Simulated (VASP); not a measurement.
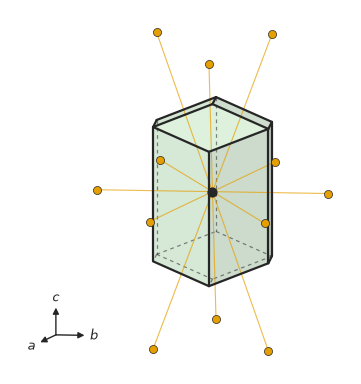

The Wigner–Seitz cell of the crystal's lattice, with lines to the lattice points that define its faces. Crystal: BN, coordinates from a relaxation with VASP Kohn-Sham DFT of a periodic cell, r2SCAN, VASP PAW PBE potentials, recommended in VASP. All values are computed from the atomic coordinates in the standard setting (tolerance 0.002 Å).

a = 2.502 Å, b = 2.502 Å, c = 10.119 Å, α = 90.00°, β = 90.00°, γ = 120.00°; space group No. 160, R3m, hexagonal axes.

Question: What is the cell's combinatorial type?

Answer: A rhombic dodecahedron: 12 faces (12 with 4 edges), 24 edges, 14 vertices. Its volume is that of the primitive cell, 18.3 Å³.

Question: Which lattice vectors do the faces bisect?

Answer:
| example | length (Å) | faces | edges of each | area (Å²) |
| --- | --- | --- | --- | --- |
| a + b | 2.50 | 6 | 4 | 4.4 |
| 2/3 a + 1/3 b + 1/3 c | 3.67 | 6 | 4 | 2.0 |

The r2SCAN cell relaxation behind this (2 atoms in its input) took 3.5 min of wall time on one MPI rank of AMD EPYC 9R45 (Zen 5). Command: `mpirun -np 1 vasp_std > vasp.out`. The host was shared with other jobs.
